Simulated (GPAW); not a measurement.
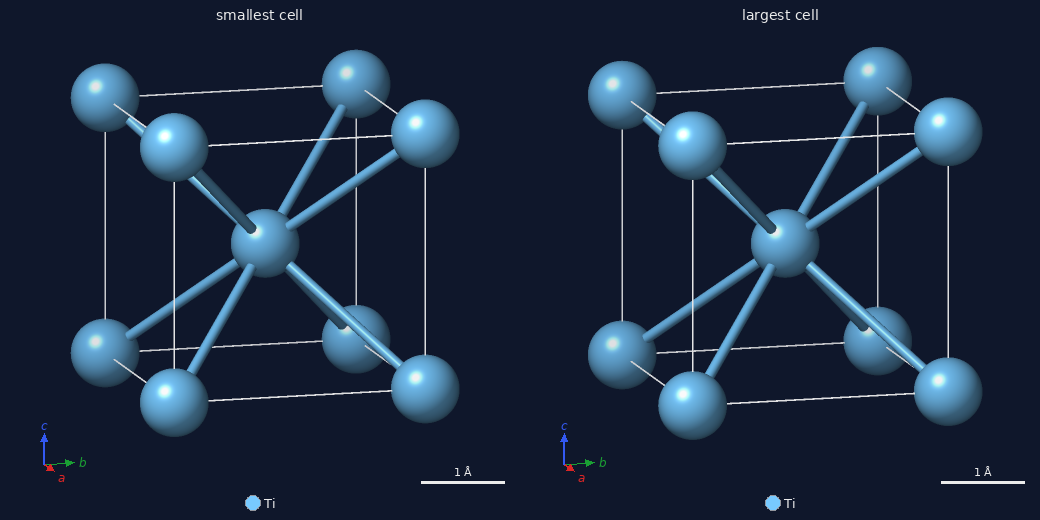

Ti, body-centred cubic (W type), space group Im-3m (No. 229), relaxed (cell and atoms, zero pressure) with five choices of dispersion term on top of PBEsol; the smallest and the largest of the relaxed conventional cells are drawn to one scale (sticks follow a distance rule). The start was a measured structure from the Crystallography Open Database. This isn't the form of Ti at room conditions, which is hcp.

Alike in all runs: GPAW 26.7.0; functional PBEsol; potentials PAW data sets generated in the run's folder for this functional; cutoff 600 eV; k mesh 11 × 11 × 11 on the run's cell of 1 atom; occupations fermi-dirac, width 0.05 eV; no spin polarisation; no spin-orbit coupling. All runs are metallic.

```tsv
level	volume (Å³/atom)	a (Å)
D3(BJ)	?	?
D4	16.30	3.195
D3(BJ)-ATM	15.76	3.159
D3	15.75	3.158
none	16.47	3.205
```

> What does D3(BJ) give?

Volume 15.60 Å³/atom; a 3.148 Å. That is the smallest volume of all.

> Order the levels by the relaxed volume, smallest first.

D3(BJ) (15.60 Å³/atom), D3 (15.75 Å³/atom), D3(BJ)-ATM (15.76 Å³/atom), D4 (16.30 Å³/atom), none (16.47 Å³/atom). Rows within a few tenths of a per cent can't be told apart.

> The deposited cell has 17.68 Å³/atom. Which level comes closest?

none, off by −6.8 %; the range runs from −11.8 to −6.8 %. The runs are static, without thermal expansion or zero-point motion.

Caveat: later steps reuse the first step's grids; the relaxed volumes lie -12 to -7 % from the starting cell; pairwise dispersion terms can overbind metals strongly.

Run times: 5 timed runs behind this took 26 to 35 s of wall time each (median 29 s), on one thread of Intel Xeon Platinum 8375C (Ice Lake). Among them: PBEsol+D3(BJ) cell relaxation, 26 s; PBEsol+D4 cell relaxation, 29 s; PBEsol+D3 cell relaxation, 29 s; PBEsol cell relaxation, 35 s. Each time covers all that its run computed. The hosts were shared with other jobs, which can slow a run.
